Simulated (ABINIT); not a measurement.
# Run report: PdPt, positron calculation (part 2 of 2)

PdPt (R-3m, 2 atoms in the cell); Kohn-Sham DFT of a periodic cell, PBEsol, JTH PAW PBE v2.0, no spin polarisation (ABINIT 10.8.3); cutoff 435.38 eV, 8×8×8 k-mesh, fermi-dirac of 0.2 eV. The structure derives from a Materials Project entry. Some settings of this run were made unusual or wrong on purpose.

Geometry of the input (Å; fractional positions):
```
1.3834  0.7987  4.5604
-1.3834  0.7987  4.5604
0.0000  -1.5974  4.5604
Pt 0.5000  0.5000  0.5000
Pd 0.0000  0.0000  0.0000
```

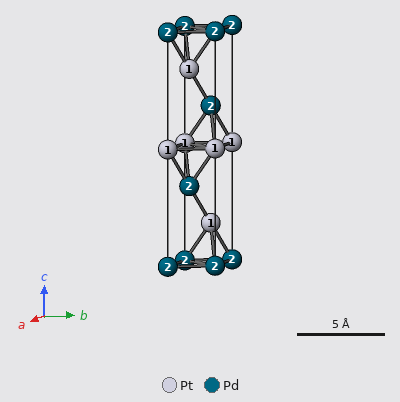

*The input geometry (ball-and-stick view of the cell 3 times as large as that of the calculation, set on its symmetry axes, seen slightly off an axis; atoms are numbered from 1 in the order of the input). An atom can appear more than once, as a periodic image.*

**What the program printed, continued**
```
--- !ResultsGS
iteration_state: {dtset: 1, }
comment   : Summary of ground state results
lattice_vectors:
- [  2.6142496,   1.5093377,   8.6178444, ]
- [ -2.6142496,   1.5093377,   8.6178444, ]
- [  0.0000000,  -3.0186754,   8.6178444, ]
lattice_lengths: [   9.13125,    9.13125,    9.13125, ]
lattice_angles: [ 33.273,  33.273,  33.273, ] # degrees, (23, 13, 12)
lattice_volume:   2.0402499E+02
convergence: {deltae: -7.191E-12, res2:  5.249E-11, residm:  5.632E-05, diffor: null, }
etotal    :  -1.55871769E+02
entropy   :   0.00000000E+00
fermie    :   3.72325433E-01
cartesian_stress_tensor: # hartree/bohr^3
- [  1.38603083E-04,   0.00000000E+00,   0.00000000E+00, ]
- [  0.00000000E+00,   1.38603080E-04,   0.00000000E+00, ]
- [  0.00000000E+00,   0.00000000E+00,   2.02317876E-04, ]
pressure_GPa:  -4.7027E+00
xred      :
- [  5.0000E-01,   5.0000E-01,   5.0000E-01, Pt]
- [  0.0000E+00,   0.0000E+00,   0.0000E+00, Pd]
cartesian_forces: # hartree/bohr
- [ -0.00000000E+00,  -0.00000000E+00,  -0.00000000E+00, ]
- [ -0.00000000E+00,  -0.00000000E+00,  -0.00000000E+00, ]
force_length_stats: {min:   0.00000000E+00, max:   0.00000000E+00, mean:   0.00000000E+00, }
...

 Integrated electronic density in atomic spheres:
 ------------------------------------------------
 Atom  Sphere_radius  Integrated_density
    1        2.51622          8.57119563
    2        2.51165         16.91052973

================================================================================

 ----iterations are completed or convergence reached----

 Mean square residual over all n,k,spin=   99.613E-09; max=  56.321E-06
 reduced coordinates (array xred) for    2 atoms
       0.500000000000      0.500000000000      0.500000000000
       0.000000000000      0.000000000000      0.000000000000
 rms dE/dt=  0.0000E+00; max dE/dt=  0.0000E+00; dE/dt below (all hartree)
    1       0.000000000000      0.000000000000      0.000000000000
    2       0.000000000000      0.000000000000      0.000000000000

 cartesian coordinates (angstrom) at end:
    1      0.00000000000000     0.00000000000000     6.84055030223183
    2      0.00000000000000     0.00000000000000     0.00000000000000

 cartesian forces (hartree/bohr) at end:
    1     -0.00000000000000    -0.00000000000000    -0.00000000000000
    2     -0.00000000000000    -0.00000000000000    -0.00000000000000
 frms,max,avg= 0.0000000E+00 0.0000000E+00   0.000E+00  0.000E+00  0.000E+00 h/b

 cartesian forces (eV/Angstrom) at end:
    1     -0.00000000000000    -0.00000000000000    -0.00000000000000
    2     -0.00000000000000    -0.00000000000000    -0.00000000000000
 frms,max,avg= 0.0000000E+00 0.0000000E+00   0.000E+00  0.000E+00  0.000E+00 e/A
 length scales=  9.131245450144  9.131245450144  9.131245450144 bohr
              =  4.832046996100  4.832046996100  4.832046996100 angstroms
 Fermi (or HOMO) energy (hartree) =   0.37233   Average Vxc (hartree)=  -0.46163
 Eigenvalues (hartree) for nkpt=  65  k points:
 kpt#   1, nband= 18, wtk=  0.00195, kpt=  0.0000  0.0000  0.0000 (reduced coord)
  -2.72264   -1.46600   -1.45733   -1.45733    0.04190    0.14725    0.24281    0.24281
   0.25089    0.25953    0.25953    0.31987    0.31987    0.37086    0.37086    0.37691
   0.60492    0.94497
      occupation numbers for kpt#   1
   2.00000    2.00000    2.00000    2.00000    2.00000    2.00000    2.00000    2.00000
   2.00000    2.00000    2.00000    1.99841    1.99841    1.09943    1.09943    0.69763
   0.00000    0.00000
 prteigrs : prtvol=0 or 1, do not print more k-points.

--- !EnergyTerms
iteration_state     : {dtset: 1, }
comment             : Components of total free energy in Hartree
kinetic             :  2.14410266331137E+01
hartree             :  2.20632409131994E+01
xc                  : -7.17107284673565E+00
Ewald energy        : -1.24853828489619E+02
psp_core            :  1.06262017273203E+01
local_psp           : -7.04723595100126E+01
PAW spherical_terms : -7.49042937613361E+00
internal            : -1.55857220948868E+02
'-kT*entropy'       : -1.45421434091693E-02
total_energy        : -1.55871763092277E+02
total_energy_eV     : -4.24148675034599E+03
...

--- !EnergyTermsDC
iteration_state     : {dtset: 1, }
comment             : '"Double-counting" decomposition of free energy'
band_energy         : -9.05536430967388E+00
Ewald energy        : -1.24853828489619E+02
psp_core            :  1.06262017273203E+01
xc_dc               : -2.09150996274467E+01
PAW spherical_terms : -1.16591361319879E+01
internal            : -1.55857226831407E+02
'-kT*entropy'       : -1.45421434091693E-02
total_energy_dc     : -1.55871768974816E+02
total_energy_dc_eV  : -4.24148691041805E+03
...

--- !EnergyTermsWithPAWCore
iteration_state     : {dtset: 1, }
comment             : 'Components of total free energy, including PAW core contributions'
Total energy        : -2.34522819470465E+04
Total energy DC     : -2.34522819529290E+04
Total energy (eV)   : -6.38169102410729E+05
Total energy DC (eV): -6.38169102570801E+05
...

 Cartesian components of stress tensor (hartree/bohr^3)
  sigma(1 1)=  1.38603083E-04  sigma(3 2)=  0.00000000E+00
  sigma(2 2)=  1.38603080E-04  sigma(3 1)=  0.00000000E+00
  sigma(3 3)=  2.02317876E-04  sigma(2 1)=  0.00000000E+00

-Cartesian components of stress tensor (GPa)         [Pressure= -4.7027E+00 GPa]
- sigma(1 1)=  4.07784349E+00  sigma(3 2)=  0.00000000E+00
- sigma(2 2)=  4.07784340E+00  sigma(3 1)=  0.00000000E+00
- sigma(3 3)=  5.95239743E+00  sigma(2 1)=  0.00000000E+00

================================================================================
== DATASET  2 ==================================================================

--- !DatasetInfo
iteration_state: {dtset: 2, }
dimensions: {natom: 2, nkpt: 1, mband: 8, nsppol: 1, nspinor: 1, nspden: 1, mpw: 323, }
cutoff_energies: {ecut:  16.0, pawecutdg:  32.0, }
electrons: {nelect:   1.00000000E+00, charge:   0.00000000E+00, occopt:   1.00000000E+00, tsmear:   1.00000000E-02, }
meta: {optdriver: 0, ionmov: 0, optcell: 0, iscf: 17, paral_kgb: 0, }
...

 mkfilename : getden/=0, take file _DEN from output of DATASET   1.

 Real(R)+Recip(G) space primitive vectors, cartesian coordinates (Bohr,Bohr^-1):
 R(1)=  2.6142496  1.5093377  8.6178444  G(1)=  0.1912595  0.1104237  0.0386794
 R(2)= -2.6142496  1.5093377  8.6178444  G(2)= -0.1912595  0.1104237  0.0386794
 R(3)=  0.0000000 -3.0186754  8.6178444  G(3)=  0.0000000 -0.2208474  0.0386794
 Unit cell volume ucvol=  2.0402499E+02 bohr^3
 Angles (23,13,12)=  3.32728025E+01  3.32728025E+01  3.32728025E+01 degrees

 Coarse grid specifications (used for wave-functions):

 getcut: wavevector=  0.0000  0.0000  0.0000  ngfft=  36  36  36
         ecut(hartree)=     16.000   => boxcut(ratio)=   2.18955

 Fine grid specifications (used for densities):

 getcut: wavevector=  0.0000  0.0000  0.0000  ngfft=  48  48  48
         ecut(hartree)=     32.000   => boxcut(ratio)=   2.06433

--- Pseudopotential description ------------------------------------------------
- pspini: atom type   1  psp file is ./Pt.GGA_PBE-JTH.xml
 Pseudopotential format is: paw10
 basis_size (lnmax)=  6 (lmn_size= 18), orbitals=   0   0   1   1   2   2
 Spheres core radius: rc_sph= 2.51621648
 Shapefunction is SIN type: shapef(r)=[sin(pi*r/rshp)/(pi*r/rshp)]**2
 Radius for shape functions =  2.25451594
 Compensation charge density is not taken into account in XC energy/potential

- pspini: atom type   2  psp file is ./Pd.GGA_PBE-JTH.xml
 Pseudopotential format is: paw10
 basis_size (lnmax)=  6 (lmn_size= 18), orbitals=   0   0   1   1   2   2
 Spheres core radius: rc_sph= 2.51164926
 Shapefunction is SIN type: shapef(r)=[sin(pi*r/rshp)/(pi*r/rshp)]**2
 Radius for shape functions =  2.51164926
 Compensation charge density is not taken into account in XC energy/potential

--------------------------------------------------------------------------------

================================================================================

--- !BeginCycle
iteration_state: {dtset: 2, }
solver: {iscf: 17, nstep: 75, nline: 10, wfoptalg: 10, }
tolerances: {toldfe: 1.00E-07, }
...

     iter   Etot(hartree)      deltaE(h)  residm     nres2
 ETOT  1  -156.08704588582    -1.561E+02 5.368E+01 1.425E+00
 ETOT  2  -156.31664325752    -2.296E-01 1.344E+01 9.117E-01
 ETOT  3  -156.32080006173    -4.157E-03 1.527E-01 4.233E-01
 ETOT  4  -156.32127310098    -4.730E-04 7.468E-02 7.935E-02
 ETOT  5  -156.32133788865    -6.479E-05 2.654E-02 2.388E-02
 ETOT  6  -156.32135092996    -1.304E-05 3.696E-02 3.524E-04
 ETOT  7  -156.32135085288     7.708E-08 1.665E-02 2.609E-06
 ETOT  8  -156.32135119656    -3.437E-07 4.504E-02 3.727E-07
 ETOT  9  -156.32135133145    -1.349E-07 4.018E-01 4.680E-08
 ETOT 10  -156.32135134684    -1.539E-08 4.014E-02 4.073E-09
 ETOT 11  -156.32135134795    -1.109E-09 2.522E-02 8.169E-10

 At SCF step   11, etot is converged :
  for the second time, diff in etot=  1.109E-09 < toldfe=  1.000E-07

--- !ResultsGS
iteration_state: {dtset: 2, }
comment   : Summary of ground state results
lattice_vectors:
- [  2.6142496,   1.5093377,   8.6178444, ]
- [ -2.6142496,   1.5093377,   8.6178444, ]
- [  0.0000000,  -3.0186754,   8.6178444, ]
lattice_lengths: [   9.13125,    9.13125,    9.13125, ]
lattice_angles: [ 33.273,  33.273,  33.273, ] # degrees, (23, 13, 12)
lattice_volume:   2.0402499E+02
convergence: {deltae: -1.109E-09, res2:  8.169E-10, residm:  2.522E-02, diffor:  0.000E+00, }
etotal    :  -1.56321351E+02
entropy   :   0.00000000E+00
fermie    :  -4.49781342E-01
cartesian_stress_tensor: null
pressure_GPa: null
xred      :
- [  5.0000E-01,   5.0000E-01,   5.0000E-01, Pt]
- [  0.0000E+00,   0.0000E+00,   0.0000E+00, Pd]
cartesian_forces: null
force_length_stats: {min: null, max: null, mean: null, }
...

 Integrated electronic density in atomic spheres:
 ------------------------------------------------
 Atom  Sphere_radius  Integrated_density
    1        2.51622          0.07689910
    2        2.51165          0.39495323

--------------------------------------------------------------------------------
 Results for electron-positron annihilation:

 # Zero-positron density limit of Arponen and Pajanne fitted by Sterne & Kaiser
   + GGA corrections
   Ref.: P.A. Sterne and J.H. Kaiser, Phys. Rev. B 43, 13892 (1991)
         B. Barbiellini, M.J. Puska, T. Torsti and R.M. Nieminen, Phys. Rev. B 51, 7341 (1995)
 # Enhancement factor of Sterne & Kaiser
   Ref.: P.A. Sterne and J.H. Kaiser, Phys. Rev. B 43, 13892 (1991)

 Positron lifetime                         (ps)   =  1.08256794E+02
 Positron lifetime with IPM for core elec. (ps)   =  1.09499814E+02
 Annihilation rate                         (ns-1) =  9.23729550E+00
 Annihilation rate with IPM for core elec. (ns-1) =  9.13243562E+00

 Annihilation rate core/valence decomposition:
   Core    contribution to ann.rate          (ns-1) =  6.77670934E-01
   Valence contribution to ann.rate          (ns-1) =  8.55962457E+00
   Core    contribution to ann.rate with IPM (ns-1) =  5.34677117E-01
   Valence contribution to ann.rate with IPM (ns-1) =  8.59775851E+00

 Annihilation rate PAW decomposition:
   Plane-wave contribution to ann.rate          (ns-1) =  1.05332111E+01
   Plane-wave valence contribution to ann.rate  (ns-1) =  9.73913537E+00
   On-site core contribution to ann.rate        (ns-1) = -1.16404747E-01
   On-site valence contribution to ann.rate     (ns-1) = -1.17951081E+00
   Plane-wave contribution to ann.rate with IPM (ns-1) =  1.02708635E+01
   Plane-wave core contrb. to ann.rate with IPM (ns-1) =  4.16657887E-01

      (*) IPM=Independent particle Model

================================================================================

 ----iterations are completed or convergence reached----

 Mean square residual over all n,k,spin=   41.022E-04; max=  25.219E-03
 reduced coordinates (array xred) for    2 atoms
       0.500000000000      0.500000000000      0.500000000000
       0.000000000000      0.000000000000      0.000000000000
 rms dE/dt=  0.0000E+00; max dE/dt=  0.0000E+00; dE/dt below (all hartree)
    1       0.000000000000      0.000000000000      0.000000000000
    2       0.000000000000      0.000000000000      0.000000000000

 cartesian coordinates (angstrom) at end:
    1      0.00000000000000     0.00000000000000     6.84055030223183
    2      0.00000000000000     0.00000000000000     0.00000000000000
 length scales=  9.131245450144  9.131245450144  9.131245450144 bohr
              =  4.832046996100  4.832046996100  4.832046996100 angstroms
 Fermi (or HOMO) energy (hartree) =  -0.44978   Average Vxc (hartree)=  -0.34837
 Eigenvalues (hartree) for nkpt=   1  k points:
 kpt#   1, nband=  8, wtk=  1.00000, kpt=  0.0000  0.0000  0.0000 (reduced coord)
  -0.44978   -0.13097   -0.06320    0.33722    0.33937    0.34865    0.40245    0.45428

--- !EnergyTerms
iteration_state     : {dtset: 2, }
comment             : Components of total free energy in Hartree
kinetic             :  1.79176672197792E-01
local_psp           : -9.08234946942198E-02
PAW spherical_terms : -4.27121357383215E-02
positronic          :  4.56410417652588E-02
electronic          : -1.55871768974816E+02
electron_positron_interaction: -4.95233918095715E-01
total_energy        : -1.56321361851147E+02
total_energy_eV     : -4.25372095582932E+03
...

--- !EnergyTermsDC
iteration_state     : {dtset: 2, }
comment             : '"Double-counting" decomposition of free energy'
band_energy         : -4.49781342344372E-01
PAW spherical_terms :  0.00000000000000E+00
electron_positron_dc:  4.95432887305187E-01
positronic          :  4.56515449607988E-02
electronic          : -1.55871768974816E+02
electron_positron_interaction: -4.95233918095715E-01
total_energy_dc     : -1.56321351347951E+02
total_energy_dc_eV  : -4.25372067002281E+03
...

== END DATASET(S) ==============================================================
================================================================================

 -outvars: echo values of variables after computation  --------
            acell      9.1312454501E+00  9.1312454501E+00  9.1312454501E+00 Bohr
           etotal1    -1.5587176897E+02
           etotal2    -1.5632135135E+02
            fcart1    -0.0000000000E+00 -0.0000000000E+00 -0.0000000000E+00
                      -0.0000000000E+00 -0.0000000000E+00 -0.0000000000E+00
            fcart2     9.9999999999E+99  9.9999999999E+99  9.9999999999E+99
                       9.9999999999E+99  9.9999999999E+99  9.9999999999E+99
            rprim      2.8629715290E-01  1.6529373830E-01  9.4377535480E-01
                      -2.8629715290E-01  1.6529373830E-01  9.4377535480E-01
                       0.0000000000E+00 -3.3058747660E-01  9.4377535480E-01
           strten1     1.3860308299E-04  1.3860307986E-04  2.0231787629E-04
                       0.0000000000E+00  0.0000000000E+00  0.0000000000E+00
           strten2     9.9999999999E+99  9.9999999999E+99  9.9999999999E+99
                       9.9999999999E+99  9.9999999999E+99  9.9999999999E+99
           xangst      0.0000000000E+00  0.0000000000E+00  6.8405503022E+00
                       0.0000000000E+00  0.0000000000E+00  0.0000000000E+00
             xred      5.0000000000E-01  5.0000000000E-01  5.0000000000E-01
                       0.0000000000E+00  0.0000000000E+00  0.0000000000E+00
 Calculation completed.
```

Run time: a run of the ABINIT calculation behind this (2 atoms in its input) took 98 s on one thread of Arm Neoverse V2. Command: `abinit run.abi > log 2>&1`. The host was shared, so the time is rough.
